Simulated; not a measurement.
Here is a crystal structure:

```xyz
8
Lattice="4.8671 0.0000 0.0000 0.0000 4.8671 0.0000 0.0000 0.0000 4.8671" Properties=species:S:1:pos:R:3 pbc="T T T"
Hf    0.0000    0.0000    0.0000
N     1.2168    3.6503    1.2168
Hf    0.0000    2.4335    2.4335
N     1.2168    1.2168    3.6503
Hf    2.4335    0.0000    2.4335
N     3.6503    3.6503    3.6503
Hf    2.4335    2.4335    0.0000
N     3.6503    1.2168    1.2168
```

Before looking at a picture, describe the arrangement of atoms.

Answer. Formula: HfN. The symmetry is that of F-43m (No. 216), on a face-centred cubic lattice. In terms of structure types, this is zinc blende (sphalerite type). It has 8 atoms to the cell (4 Hf, 4 N). The polyhedra are HfN4 tetrahedra; they share corners. Around each Hf lie four N in a tetrahedral arrangement at 2.11 Å. The coordination shell of N holds four Hf in a tetrahedral arrangement at 2.11 Å. Some metal-metal contacts may not be counted. The bonds build a three-dimensional framework.

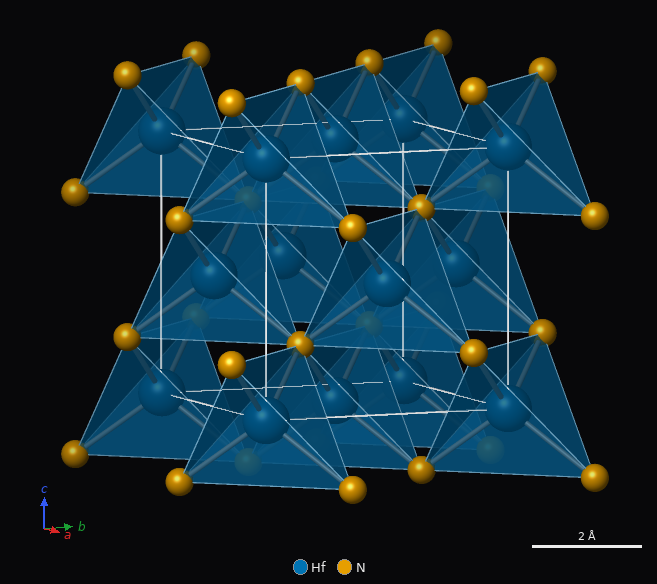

The crystal in a polyhedral representation, seen slightly off an axis. The edges of the conventional unit cell are marked. Some neighbours outside the box are added. Colours: hafnium blue, nitrogen orange.

The initial geometry was a structure listed in the Materials Project. Earlier steps of the study, as a rule a relaxation of our own, may have changed the cell and positions, so they can lie some per cent off the listed ones. The program was used for an electronic-structure calculation on it.

Timing: the PBEsol single point behind this (8 atoms in its input) took 2.5 min of wall time on one thread of Intel Xeon at 2.5 GHz (Skylake/Cascade Lake), with a peak memory of 0.74 GiB. The command was `dft run input.yaml --threads 1 --pin off --max-ram 2560MiB --backend cpu --events-out ev --progress --plain --runs-dir out`. The host was shared with other jobs. The program was a development build.
